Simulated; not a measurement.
System MgCdTe2 (space group R3m, No. 160); source of the atomic positions: the input geometry of an electronic-structure calculation (not necessarily at equilibrium).

```cif
data_structure
_symmetry_space_group_name_H-M 'P 1'
_symmetry_Int_Tables_number 1
_cell_length_a 4.6112
_cell_length_b 4.6112
_cell_length_c 22.5198
_cell_angle_alpha 90.000
_cell_angle_beta 90.000
_cell_angle_gamma 120.000
_cell_volume 414.69
loop_
_atom_site_label
_atom_site_type_symbol
_atom_site_fract_x
_atom_site_fract_y
_atom_site_fract_z
_atom_site_occupancy
Mg1 Mg 0.33333 0.66667 0.16749 1
Cd1 Cd 0.66667 0.33333 0.33283 1
Te1 Te 0.66667 0.33333 0.20672 1
Te2 Te 0.33333 0.66667 0.04296 1
Mg2 Mg 0.00000 0.00000 0.50082 1
Cd2 Cd 0.33333 0.66667 0.66616 1
Te3 Te 0.33333 0.66667 0.54006 1
Te4 Te 0.00000 0.00000 0.37630 1
Mg3 Mg 0.66667 0.33333 0.83415 1
Cd3 Cd 0.00000 0.00000 0.99949 1
Te5 Te 0.00000 0.00000 0.87339 1
Te6 Te 0.66667 0.33333 0.70963 1
```

Describe how the polyhedra about Mg are linked (bonds: Mg–Te below 3.2 Å).

Mg: MgTe4 tetrahedron, sharing corners with six neighbours.

They form layers of corner-sharing tetrahedra parallel to (001). Their corner atoms also have Cd as close neighbours (those links are not drawn).

Centre to centre across a shared corner: 4.61 Å.

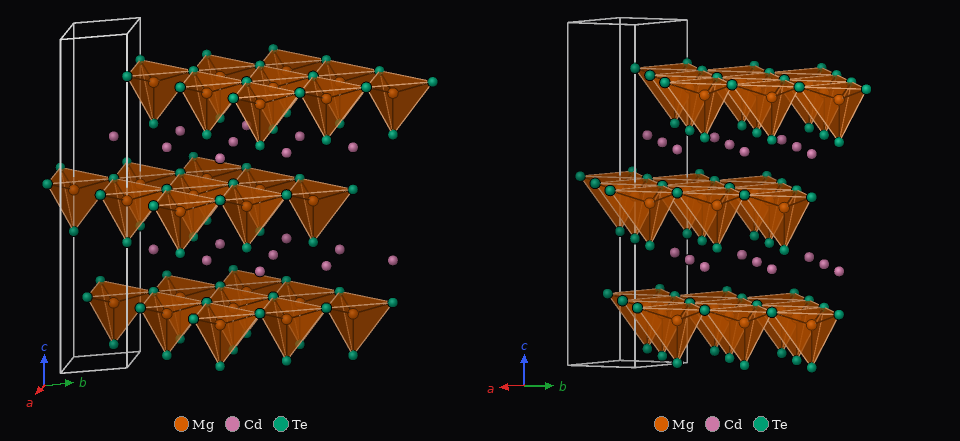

Polyhedra are drawn about Mg (bonds: Mg–Te below 3.2 Å); other atoms are plain spheres. Two views of the same piece.

Run time: the PBEsol single point behind this (16 atoms in its input) needed 19 s of wall time on 4 threads of Arm Neoverse N1, with a peak memory of 1.7 GiB. Command: `dft run input.yaml --threads 4 --pin off --max-ram 5120MiB --backend cpu --events-out ev --progress --plain --runs-dir out`. The host was shared, and the program was a development build.
